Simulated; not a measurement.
The coordinates of a crystal:

```yaml
crystal:
  lattice:
    - [5.56426, 0.00000, 0.00000]
    - [0.00000, 5.56426, 0.00000]
    - [0.00000, 0.00000, 3.45201]
  atoms:
    - { symbol: Ca, position: [0.50000, 0.00000, 0.40191] }
    - { symbol: Ca, position: [0.00000, 0.50000, 0.59809] }
    - { symbol: Fe, position: [0.00000, 0.00000, 0.00000] }
    - { symbol: Fe, position: [0.50000, 0.50000, 0.00000] }
    - { symbol: O, position: [0.21852, 0.28148, 0.13638] }
    - { symbol: O, position: [0.71852, 0.21852, 0.86362] }
    - { symbol: O, position: [0.78148, 0.71852, 0.13638] }
    - { symbol: O, position: [0.28148, 0.78148, 0.86362] }
```

**Describe what this structure looks like.**

Its composition is CaFeO2. Space group: P-42_1m (No. 113). Lattice: primitive tetragonal. In the cell are 2 Ca, 2 Fe, 4 O, which makes 2 formula units. Ca is linked to six O at 2.34 to 2.53 Å. Every Fe atom has four O at 2.04 Å as neighbours. O is linked to three Ca and two Fe (2.34 to 2.53 Å to Ca, 2.04 Å to Fe). With all bonds counted the structure is a three-dimensional framework. Leaving out the bonds to Ca, what remains is FeO2 layers parallel to (001).

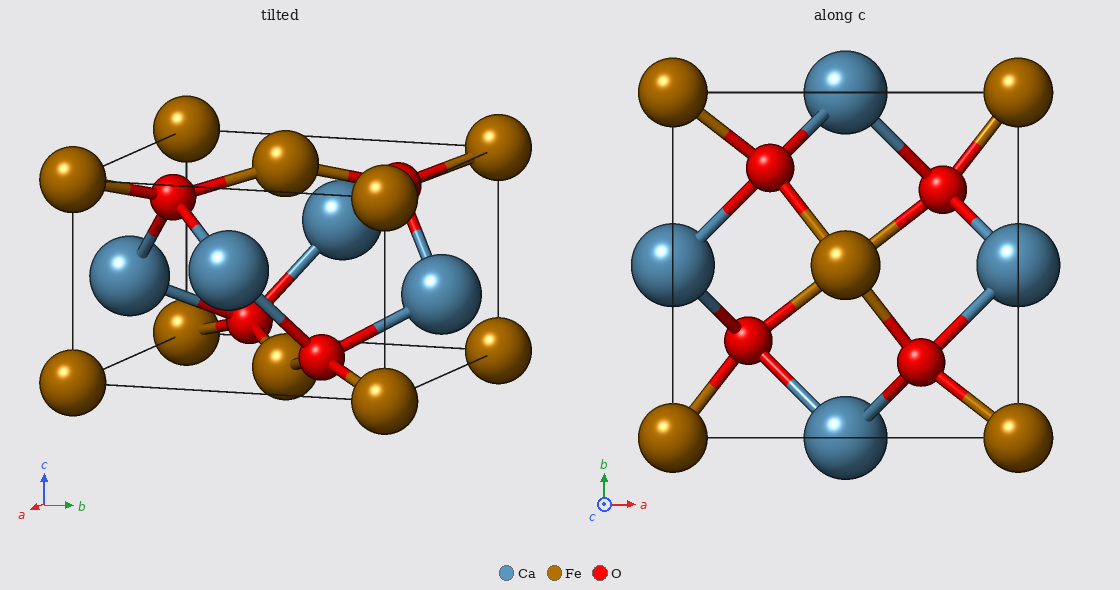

We look at a ball-and-stick model of the crystal slightly off an axis and along the c axis. Lines trace the edges of the conventional unit cell.

The structure comes from a structure listed in the Materials Project. Earlier steps of the study, as a rule a relaxation of our own, may have changed the cell and positions, so they can lie some per cent off the listed ones. It was set up as input for a calculation with the program.

Cost: the PBE cell relaxation behind this (16 atoms in its input) was stopped at its time limit after 54 min of wall time on one thread of Arm Neoverse V2, with a peak memory of 1.8 GiB. Command: `dft run input.yaml --threads 1 --pin off --max-ram 2560MiB --backend cpu --events-out ev --progress --plain --runs-dir out`. The host was shared with other jobs. The program was a development build.
